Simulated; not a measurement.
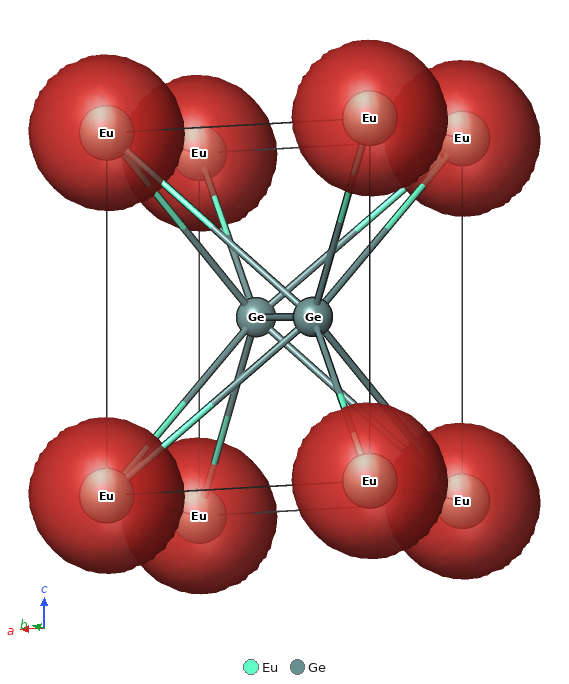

EuGe2. Isosurface of the spin density at +0.2 e/Å³ (red), seen at an oblique angle. Sticks mark near contacts.

Space group P-3m1; a structure from a database of computed crystals, not necessarily the ambient phase; computed pressure about −4 GPa in this cell; no Hubbard U on the f states and no spin–orbit coupling; spin-polarised.

Theory: DFT, LDA, PAW with the program's default frozen-core files, scalar-relativistic.

Where is the spin, and how is it ordered?

The spin density sits on Eu: +6.7 μB in one cell of 3 atoms: parallel moments, as they must be, since the calculation's own cell holds one magnetic site. The cell of the calculation (3 atoms) carries 6.9 μB of net spin moment.

Run time: the run behind this (3 atoms in its input) needed 11 s of wall time on 2 threads of AMD EPYC 7R43 (Zen 3), with a peak memory of 0.57 GiB. The host was shared, so the time is rough. The program was a development build.
